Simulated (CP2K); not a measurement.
## Electronic structure of ScS in real space

```yaml
crystal:
  lattice:
    - [3.65291, 2.10901, -2.98259]
    - [0.00000, 4.21802, 2.98259]
    - [3.65291, -2.10901, 2.98259]
  atoms:
    - { symbol: Sc, position: [0.00000, 0.50000, 0.00000] }
    - { symbol: Sc, position: [0.00000, 0.00000, 0.50000] }
    - { symbol: Sc, position: [0.50000, 0.00000, 0.00000] }
    - { symbol: Sc, position: [0.50000, 0.50000, 0.50000] }
    - { symbol: S, position: [0.00000, 0.00000, 0.00000] }
    - { symbol: S, position: [0.00000, 0.50000, 0.50000] }
    - { symbol: S, position: [0.50000, 0.50000, 0.00000] }
    - { symbol: S, position: [0.50000, 0.00000, 0.50000] }
```

Space group Fm-3m; computed pressure about 3 GPa in this cell.

The calculation used CP2K, Kohn-Sham DFT of a periodic cell, PBE, GTH-PBE with UZH-TZVP basis.

Core electrons are replaced by pseudopotentials, and the valence fields are smoothed inside the atomic spheres.

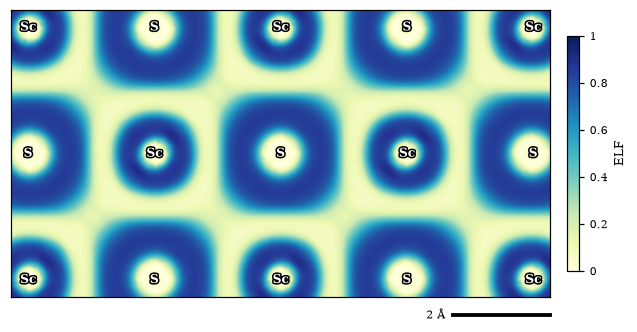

Figure 1. ELF on the (100) plane of the conventional cell.

Question: Interpret the plot.

Answer: The plane passes through Sc and S nuclei. Sc–S (2.58 Å): the ELF peaks at about 0.85 in the valence shell of S, 0.8 Å from its nucleus, and is about 0.30 at the midpoint; no shared electron pair shows on this line. The features right at Sc lie inside the core regions, where the map follows smoothed inner orbitals and isn't to be read closely.

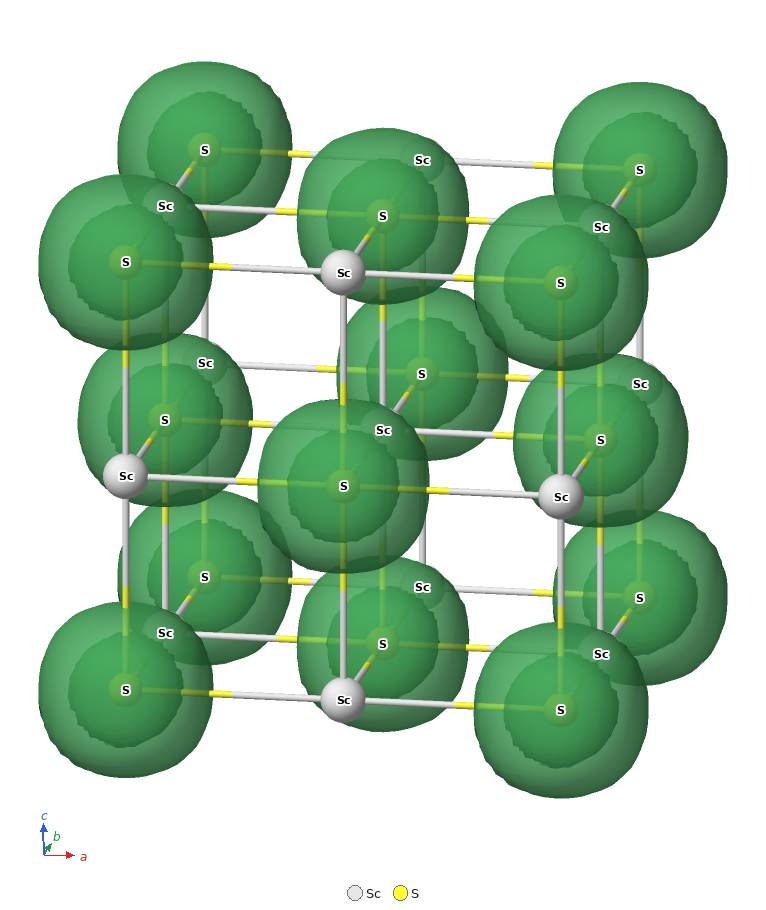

Figure 2. Isosurface of the electron localisation function at 0.8 (green), seen slightly off an axis. Only the valence region is drawn (cores and ρ < 0.01 e/Å³ removed). Sticks mark near contacts.

Question: What do the ELF domains correspond to?

Answer: The surface consists of four regions wrapped around S (the valence shell of each), counted in one cell of 8 atoms. Regions shared between cells count once.

Time and hardware: the PBE single point behind this (2 atoms in its input) took 59 s of wall time on one thread of Intel Xeon Platinum 8488C (Sapphire Rapids). Command: `OMP_NUM_THREADS=1 cp2k.psmp -i scs_scf.inp -o scs_scf.out`. The host was shared with other jobs, which can slow a run.
